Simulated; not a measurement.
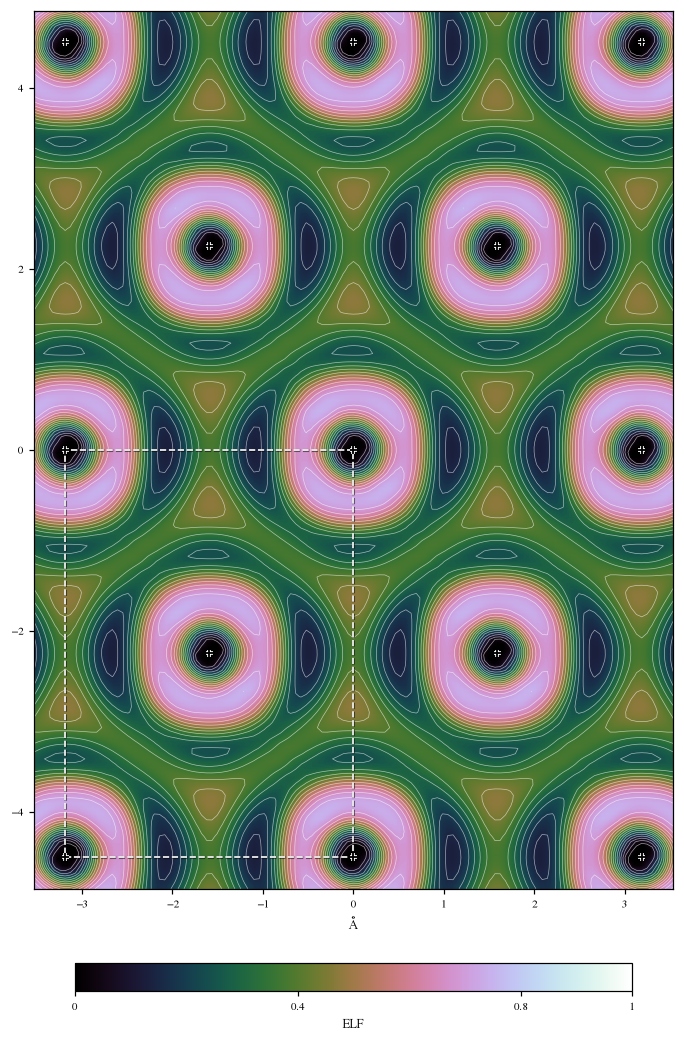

The electron localisation function on a plane through atoms (crosses mark nuclei in the plane).

Method: DFT PBE, scalar-relativistic, plane waves, PAW.

Candidates:
A. AlP, a = 3.77 Å, b = 4.02 Å, c = 5.51 Å, α = 90.00°, β = 90.00°, γ = 90.00°. Space group Imm2; changed on purpose from its base cell (strain +0.0625 x Voigt [0, 0, 0, 0, 0, 1], atoms carried along); not relaxed (largest force 0.5 eV/Å).
B. W, a = 3.18 Å, b = 3.18 Å, c = 3.18 Å, α = 90.00°, β = 90.00°, γ = 90.00°. Space group Im-3m.

Q: Which system is this?

A: Candidate B: W on the (11̄0) plane of the conventional cell, which holds W. W–W (2.76 Å): the ELF is about 0.40 at the midpoint.

Wall times: PBE cell relaxation, 2.5 s on 4 threads; PBE single point (2 atoms), 4 s on one thread. They ran on Arm Neoverse V2. Each time covers all that its run computed. The hosts were shared, and the program was a development build.
